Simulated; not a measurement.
# TlBr: GW calculation

- system: TlBr (Pm-3m, 2 atoms in the cell)
- method: DFT, PBE, plane waves, PAW, no spin polarisation

The structure derives from an entry of the Crystallography Open Database. Some settings of this run were made unusual or wrong on purpose. The geometry comes from this level: r2scan-rvv10.

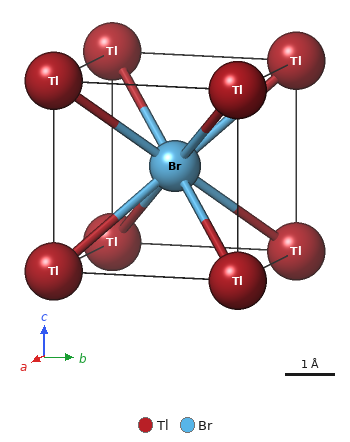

*The structure (ball-and-stick view of the cell of the calculation, seen slightly off an axis).*

### Input file
```yaml
crystal:
  lattice:
    - [3.9461933165, 0.0, 0.0]
    - [0.0, 3.9461933165, 0.0]
    - [0.0, 0.0, 3.9461933165]
  atoms:
    - { symbol: Tl, position: [0.0, 0.0, 0.0] }
    - { symbol: Br, position: [0.5, 0.5, 0.5] }
kpoints:
  mp_grid: { grid: [2, 2, 2] }
hamiltonian:
  xc: pbe
scf:
  occupations: { method: fixed }
gw:
  n_empty_bands: 8
  ecut_chi: 80
  qp_bands: [v1, c1]
  qp_kpoints: band_edges
  screening: { model: contour_deformation }
```

Launch command:
```bash
dft run input.yaml --threads 4 --pin off --max-ram 3686MiB --backend cpu --events-out ev --progress --plain --runs-dir out
```

### Output
```
Engine: dft, x86_64-unknown-linux-gnu
Pseudopotentials: kind: paw
Pseudopotential: Tl, paw, valence charge 13, recommended cutoff 420 eV (normal), Tl.paw
Pseudopotential: Br, paw, valence charge 7, recommended cutoff 420 eV (normal), Br.paw
Functional definition: PBE
  parameter kappa = 0.804
  parameter beta = 0.06672455060314922
  exchange = pbe_x(kappa = kappa, mu = beta*pi^2/3)
  correlation = pbe_c(beta = beta)
Crystal: 2 atoms, lattice volume = 61.452 Å³
Basis set: ecut = 420 eV, 1213 PW (Γ)
Bands: 14, of which v1, the nominal top of the filled ones, is band 10 counted from 1 (9 counted from 0)
Symmetry: 48 space group operations
Space group: Pm-3m (ITA 221), of the structure as read, at distance tolerance 3.9e-5 Å
k-points: 4 of 8
Non-local potential: Tl, projectors of the file, l = 0: 2, l = 1: 2, l = 2: 2, l = 3: 1
Non-local potential: Br, projectors of the file, l = 0: 2, l = 1: 2, l = 2: 2
PAW form: soft (Blöchl's): semilocal exchange-correlation on the pseudo side does not see the compensation charge
PAW one-centre angular grid: Tl, 590 points (default); XC on 64 Gauss nodes
PAW one-centre angular grid: Br, 110 points (default); XC on 64 Gauss nodes
Initial density: superposition of atomic densities (neutral atoms: chi_scale 0, normalization atom), corrected by the library's trained network
Initial wavefunctions: pseudopotential atomic-orbital guess
Functional: x = pbe(κ = 0.804, μ = 0.2195149727645171), c = pbe(β = 0.06672455060314922)
SCF iter   1: F=—  HF=-14228.469507 eV  |F-HF|=—  |Δ(HF+E_count)|=         —  Δρ=6.74e-3  dr2=6.07e-2  ethr=1.77e-3  ⟨swp⟩=4.8  Hψ=253  notcnv=0  defer=7
preconditioner: auto → Resta (q_TF=auto, 2.263 Å⁻¹)  ε∞=3.6  [insulator: Δε(μ)=1.779 eV  Ē_g=13.097 eV  n_scr=18 (ndim 8)  ℏωp=21.2 eV  f_vac=0.000  ε∞_Penn≈3.6]
SCF iter   2: F=—  HF=-14228.452199 eV  |F-HF|=—  |Δ(HF+E_count)|=   1.73e-2  Δρ=2.54e-3  dr2=8.84e-3  ethr=3.04e-4  ⟨swp⟩=1.8  Hψ=101  notcnv=0  defer=6
SCF iter   3: F=—  HF=-14228.450462 eV  |F-HF|=—  |Δ(HF+E_count)|=   1.74e-3  Δρ=8.17e-4  dr2=4.79e-4  ethr=4.42e-5  ⟨swp⟩=2.5  Hψ=94  notcnv=0  defer=6
SCF iter   4: F=—  HF=-14228.450684 eV  |F-HF|=—  |Δ(HF+E_count)|=   2.22e-4  Δρ=1.57e-4  dr2=1.92e-5  ethr=2.40e-6  ⟨swp⟩=2.0  Hψ=106  notcnv=0  defer=6
SCF iter   5: F=—  HF=-14228.450685 eV  |F-HF|=—  |Δ(HF+E_count)|=   8.46e-7  Δρ=4.05e-5  dr2=1.06e-6  ethr=9.59e-8  ⟨swp⟩=3.0  Hψ=101  notcnv=0  defer=2
SCF iter   6: F=-14228.450686 eV  HF=-14228.450686 eV  |F-HF|=1.08e-9  |Δ(HF+E_count)|=   1.03e-6  Δρ=8.20e-6  dr2=6.46e-8  ethr=5.00e-10  ⟨swp⟩=5.8  Hψ=261  notcnv=0
SCF 1 converged in 6 iterations: F = -14228.450686 eV  dr2 = 6.46e-8
  greatest PAW one-centre occupation: 0.967 electrons in one spin orbital (limit 2), on the Tl atom at site 0 (counted from 0), in its partial waves of l = 2
NSCF: frozen V_eff on 4 k-points
G₀W₀ screening: q 1/4
G₀W₀ screening: q 2/4
G₀W₀ screening: q 3/4
G₀W₀ screening: q 4/4
G₀W₀ self-energy: k 1/4
G₀W₀ self-energy: k 2/4
G₀W₀ self-energy: k 3/4
G₀W₀ self-energy: k 4/4
SCF converged after 6 iterations
Free energy (F): -14228.450686 eV
Harris-Foulkes:  -14228.450686 eV  (|F-HF|=1.08e-9)
Internal energy: -14228.450686 eV  (E = F + TS)
E sigma→0 (E₀):  -14228.450686 eV
Fermi energy:    5.679537 eV
--- Per-component energies (eV) ---
  E_band       = -34.319008
  E_kinetic    = 467.467257
  E_local      = -1206.287643  (includes V_loc(G=0)·N_el)
  E_nonlocal   = 388.454087
  E_hartree    = 421.701747
  E_xc         = -497.017225
  E_vxc        = -247.476914  (∫ρ·V_xc dr)
  E_paw        = -12407.970700  (= ΣΔE_a)
  E_vpaw       = -279.877768  (= ΣTr[D̂ρ^β])
  E_aug_tail   = 0.000035  (compensation charges beyond the density's cutoff)
  E_ewald      = -1394.798243
  E_smearing   = -0.000000  (= −TS)
  E_closure    = 0.000000  (closes the sum)
  Σ components = -14228.450686   (vs F -14228.450686, Δ=0.00e0)
--- Band table (eV) ---
  k-point 0: bands = ["-8.0795", "-4.7329", "-4.7329", "-4.5406", "-4.5406", "-4.5406", "0.7830", "4.3205", "4.3205", "4.3205", "12.5378", "12.5378", "12.8346", "12.8346"]
  k-point 1: bands = ["-7.8055", "-4.7217", "-4.6056", "-4.6056", "-4.5971", "-4.5348", "-0.1673", "4.8773", "4.8773", "5.6795", "7.3309", "11.2528", "11.2528", "13.5399"]
  k-point 2: bands = ["-7.6880", "-4.6549", "-4.5875", "-4.5875", "-4.5287", "-4.4867", "1.6529", "2.5736", "2.5736", "4.9657", "10.4718", "10.4718", "12.9168", "13.3038"]
  k-point 3: bands = ["-7.4676", "-4.6862", "-4.6862", "-4.6862", "-4.4835", "-4.4835", "2.6939", "3.6859", "3.6859", "3.6859", "7.5399", "7.5399", "7.5399", "18.6324"]
--- G₀W₀: contour deformation, 5 samples at zero and on the imaginary axis and 1 off it, 8 q-points, 8 empty bands' worth ---
  eigenvalues of the whole cell's RPA ε∞ on this k-mesh (on a slab, of 1 + 4πα/V) = 21.3296, 21.3296, 21.3296; static W/v taken at q = 0 is 0.046883
  bands read: the sum over 18 bands ends inside a degenerate multiplet in 3 slots, whose members it reads at an even weight; the widest, k=0: bands 17 to 19 (counted from 1) at 2/3 each
  gw.qp_kpoints: band_edges: 4 of 4 stored k-points solved, in 1 pass; an edge of the gap read off the rows below is read off those points alone
    ik  band        ε_KS         Σx   Σc(E_QP)       V_xc       Z   E_QP_lin       E_QP  E_QP is
     0    10      4.3205   -19.0395     4.1399   -14.9729  0.7235     4.3937     4.3939  root
     0    11     12.5378    -4.8883    -3.7415    -9.3054  0.7378    13.2385    13.2134  root
     1    10      5.6795   -19.4629     3.2020   -16.7056  0.7557     6.1201     6.1242  root
     1    11      7.3309    -6.4094    -3.1242   -10.3630  0.7833     8.1776     8.1603  root
     2    10      4.9657   -20.0739     4.1817   -16.0307  0.7302     5.1036     5.1042  root
     2    11     10.4718    -8.6977    -3.2956   -13.0448  0.7359    11.5918    11.5233  root
     3    10      3.6859   -19.2331     4.1311   -15.0249  0.7181     3.6085     3.6087  root
     3    11      7.5399    -5.7929    -3.0113    -9.6040  0.7847     8.3555     8.3395  root
```

### Outcome

| quantity | value |
| --- | --- |
| outcome | converged |
| space group (tolerance 0.01 Å) | Pm-3m (221) |
| electrons treated | 20 |
| free energy | −14228.4507 eV |
| Fermi energy | 5.680 eV |
| gap on the k-point mesh | 1.65 eV |
| quasiparticle gap on the mesh | 2.04 eV |
| hardware | 4 threads of an x86-64 CPU, shared host |
| wall time | 1.1 s (CPU time 2.1 s) |
| peak memory | 0.35 GiB |

### Diagnosis

Some settings of this run were drawn to be unusual or wrong. It converged; results that depend on the unusual settings are not reference values. The GW levels are not extrapolated in basis or mesh.
